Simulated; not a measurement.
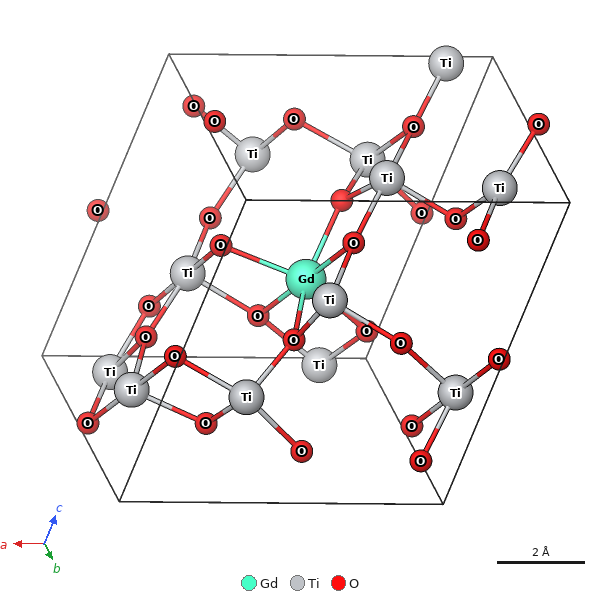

A ball-and-stick picture of a crystal structure, seen from a general direction. One supercell is framed, with atoms on its boundary repeated. The host is TiO$_{2}$, in a cell of 30 sites, and the cell is neutral.

Where does the cell differ from the host, and how?

Gadolinium on a titanium site (a substitutional impurity). It is bonded to six O at about 2.1 to 2.2 Å. Not all metal-metal contacts are counted.

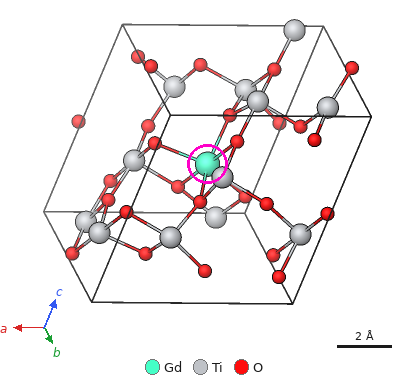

The same cell with a ring at the defect's site.

The atoms were relaxed in the host's cell with DFT PBEsol, scalar-relativistic, plane waves, PAW.

Run time: the PBEsol relaxation behind this (30 atoms in its input) needed 2.2 min (wall time) on 8 threads of Arm Neoverse V1, with a peak memory of 1.8 GiB. The machine was shared with other jobs. The program was a development build.
